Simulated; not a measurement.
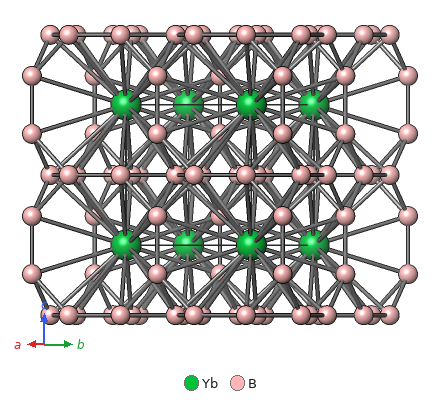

YbB$_{6}$ (Pm-3m, No. 221): the geometry given to an electronic-structure calculation, possibly off equilibrium.

Space group Pm-3m (No. 221). a = 4.144 Å, b = 4.144 Å, c = 4.144 Å, α = 90.00°, β = 90.00°, γ = 90.00°
```
atom  site  symmetry       x       y       z
  Yb    1a      m-3m  0.0000  0.0000  0.0000
   B    6f      4m.m  0.2070  0.5000  0.5000
```

What will a dark-field STEM-like image along [210] show? Simulation: incoherent imaging, intensity Z^1.7 per atom, probe width 0.88 Å, thin sample. The probe carries 25 % of its weight in a tail 2.5 times as wide. Shot noise was added.

The columns repeat on a rectangular net of 1.85 × 4.14 Å (plane group p2mm). The brightest columns hold 1 Yb per repeat. The B columns make no clear peak of their own: they are too faint or too near a brighter column. The shortest distance between visible columns is 1.85 Å in projection (between Yb columns). Along the beam the structure repeats every 9.27 Å (by the cell; the image doesn't show it).

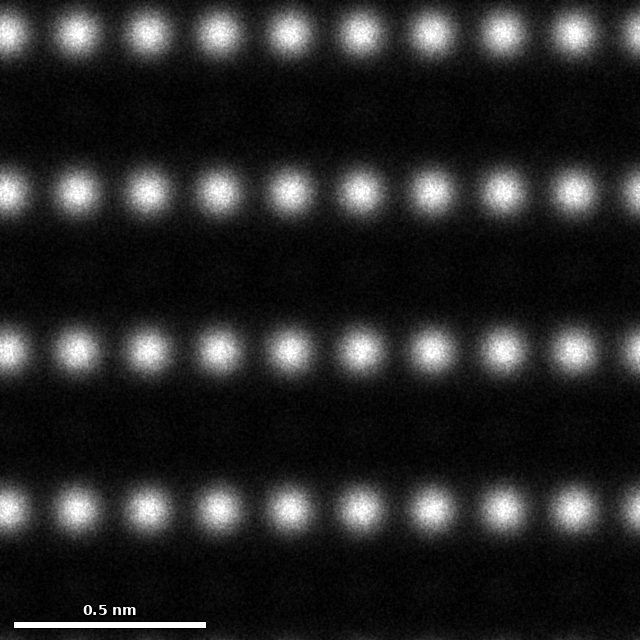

The simulated image.

The run behind this (7 atoms in its input) took 12 s of wall time on 2 threads (processor not recorded). The program was a development build.
